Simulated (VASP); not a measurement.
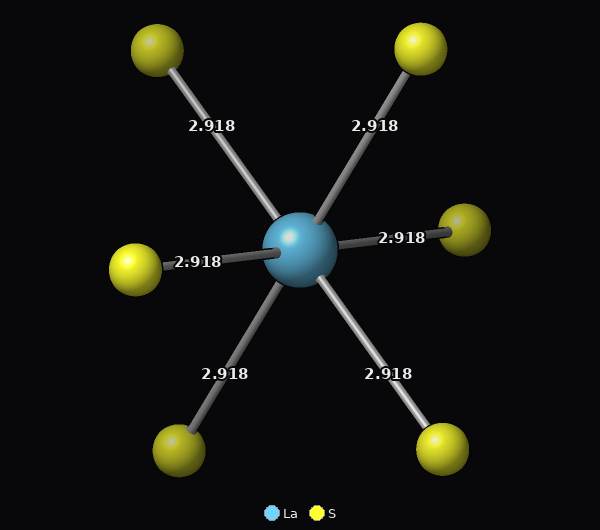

The surroundings of site La1 (at 0.333, 0.667, 0.167) in RbLaS₂ (R-3m, No. 166), with bond lengths in Å.

Source of the atomic positions: an entry of the Crystallography Open Database, as set up for an electronic-structure calculation.

```yaml
crystal:
  lattice:
    - [4.29600, 0.00000, 0.00000]
    - [-2.14800, 3.72045, 0.00000]
    - [0.00000, 0.00000, 22.93000]
  atoms:
    - { symbol: La, position: [0.33333, 0.66667, 0.16667] }
    - { symbol: Rb, position: [0.00000, 0.00000, 0.00000] }
    - { symbol: S, position: [0.66667, 0.33333, 0.09963] }
    - { symbol: S, position: [0.00000, 0.00000, 0.23370] }
    - { symbol: La, position: [0.00000, 0.00000, 0.50000] }
    - { symbol: Rb, position: [0.66667, 0.33333, 0.33333] }
    - { symbol: S, position: [0.33333, 0.66667, 0.43297] }
    - { symbol: S, position: [0.66667, 0.33333, 0.56703] }
    - { symbol: La, position: [0.66667, 0.33333, 0.83333] }
    - { symbol: Rb, position: [0.33333, 0.66667, 0.66667] }
    - { symbol: S, position: [0.00000, 0.00000, 0.76630] }
    - { symbol: S, position: [0.33333, 0.66667, 0.90037] }
```

Bond valence s = exp((R0 − d)/b), R0 fitted to published crystal structures with b = 0.37 Å; R0 in Å: La3+–S 2.630.

Question: Calculate the bond-valence sum of La1 from the bonds drawn.

Answer: 6 × 0.459 = 2.75 v.u., against a formal valence of 3: underbonded (bonds long for this ion) by 0.25.

Further R0 (Å): Rb+–S 2.682.

Question: And over the whole structure?

Answer:
```csv
site,"x, y, z",formal valence,bond-valence sum,difference
La1,"0.333, 0.667, 0.167",+3,2.76,-0.24
Rb1,"0.000, 0.000, 0.000",+1,0.93,-0.07
S1,"0.667, 0.333, 0.100",−2,1.84,-0.16
```

These sums include all anions within 5 Å. The global instability index (root mean square of the differences over all atoms) is 0.17 v.u.: moderate strain, common in real structures. The cell was not relaxed for this table, and a volume that is off by a few per cent shifts all sums together.

Time and hardware: the PBE single point behind this (4 atoms in its input) took 5.5 min of wall time on one MPI rank of Intel Xeon 6975P-C (Granite Rapids). Command: `mpirun -np 1 vasp_std > vasp.out`. The host was shared with other jobs.
